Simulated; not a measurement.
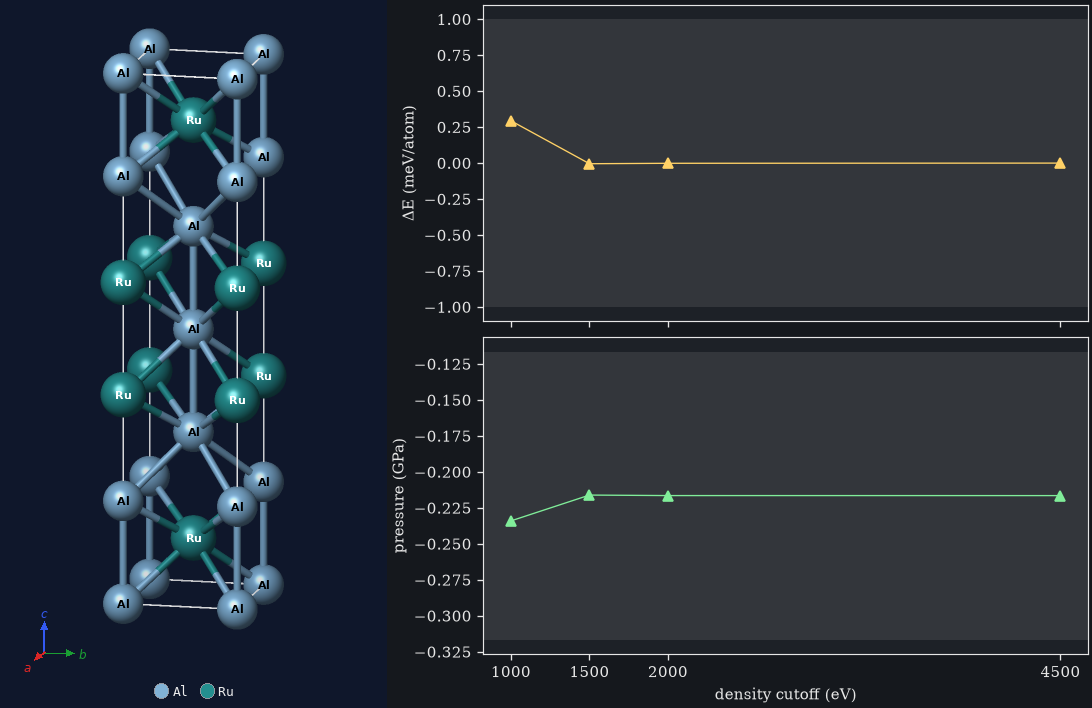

Beside the plot: the structure in its conventional cell.

Convergence test: the density cutoff is varied and all else is held.
Al₃Ru₂ (I4/mmm, 5 atoms in the cell); DFT r2SCAN, scalar-relativistic, plane waves, PAW; cutoff 500 eV, 16×16×16 k-mesh, Gaussian smearing of 0.1 eV.
ΔE is the free energy less its value at the largest setting, 4500 eV.
Dashed lines or grey bands mark the tolerance: 1 meV/atom and 0.1 GPa.

> From which setting is the free energy converged to 1 meV/atom?

The free energy is within 1 meV/atom of the largest setting's value at every setting shown, 1000 eV included. The largest deviation is 0.3 meV/atom.

> How does the pressure behave (tolerance 0.1 GPa)?

The pressure is within 0.1 GPa of the largest setting's value at every setting shown, 1000 eV included. The largest deviation is 0.02 GPa.

Run times: 4 timed runs behind this (r2SCAN single point; inputs of 5 atoms) took 33 s to 3 min of wall time each, on one thread of Intel Xeon 6975P-C (Granite Rapids) or Intel Xeon at 2.5 GHz (Skylake/Cascade Lake). The hosts were shared with other jobs. The program was a development build.
